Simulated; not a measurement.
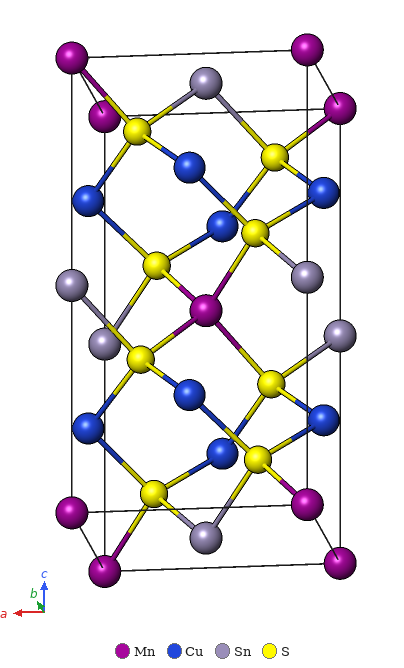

The crystal in a ball-and-stick representation, seen from a general direction. The conventional unit cell is drawn as a box.

Size of the cell: a = 5.511 Å, b = 5.511 Å, c = 10.888 Å, α = 90.00°, β = 90.00°, γ = 90.00°.

The composition is MnCu₂SnS₄.

### Lattice type?

Body-centred tetragonal.

### Which of the 230 space groups is it?

I-42m (No. 121), with Mn on 2a, Cu on 4d, Sn on 2b and S on 8i.

### To which atoms is each Mn bonded?

Four S in a tetrahedral arrangement at about 2.4 Å.

### What extended units do the bonds make?

The bonds build a three-dimensional framework.

The cell started as a structure listed in the Materials Project. Relaxation method: DFT PBE, scalar-relativistic, plane waves, PAW.

Time and hardware: a run of the PBE cell relaxation behind this took 8.9 min (wall time) on 2 threads of Intel Xeon Platinum 8488C (Sapphire Rapids). Shared host; development build.
